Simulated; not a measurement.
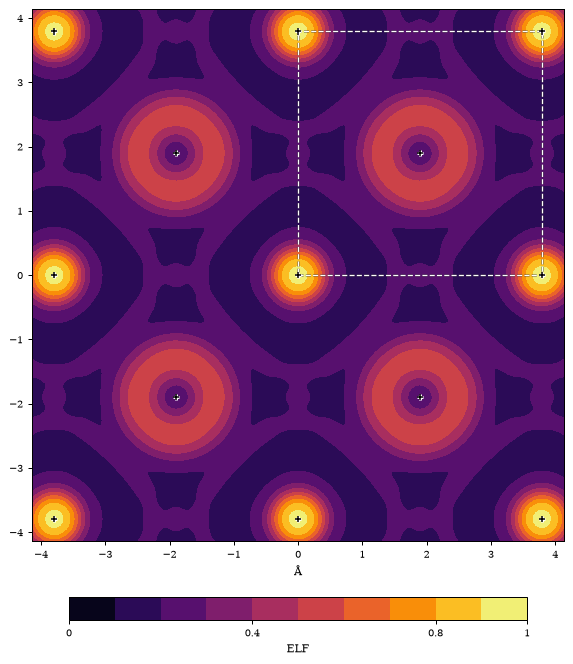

The electron localisation function on a plane through atoms (crosses mark nuclei in the plane).

The calculation used DFT PBE, scalar-relativistic, plane waves, PAW.

Candidates:
A. Na, a = 3.87 Å, b = 3.87 Å, c = 6.30 Å, α = 90.00°, β = 90.00°, γ = 120.00°. Space group P6₃/mmc; changed on purpose from its base cell (volume × 1.10, shape and atoms relaxed).
B. ScCu, a = 3.16 Å, b = 3.16 Å, c = 3.16 Å, α = 90.00°, β = 90.00°, γ = 90.00°. Space group Pm-3m; changed on purpose from its base cell (volume × 0.91); computed pressure about 10 GPa in this cell; computed without spin polarisation.
C. Cu3Pd, a = 3.79 Å, b = 3.79 Å, c = 3.79 Å, α = 90.00°, β = 90.00°, γ = 90.00°. Space group Pm-3m; changed on purpose from its base cell (volume × 1.06, shape and atoms relaxed); computed pressure about −7 GPa in this cell; computed without spin polarisation.

Which system is this?

Candidate C: Cu3Pd on the (100) plane of the conventional cell, which holds Cu and Pd. Cu–Pd (2.68 Å): the ELF is about 0.20 at the midpoint; no localised pair shows between them.

Wall times: PBE single point (2 atoms), 8.8 s; PBE fixed-volume relaxation (2 runs, 2 to 4 atoms), 29 s to 1.9 min each. They ran on one thread of Arm Neoverse N1. The times give a sense of scale, and aren't a controlled comparison. The hosts were shared, so the times are rough. The program was a development build.
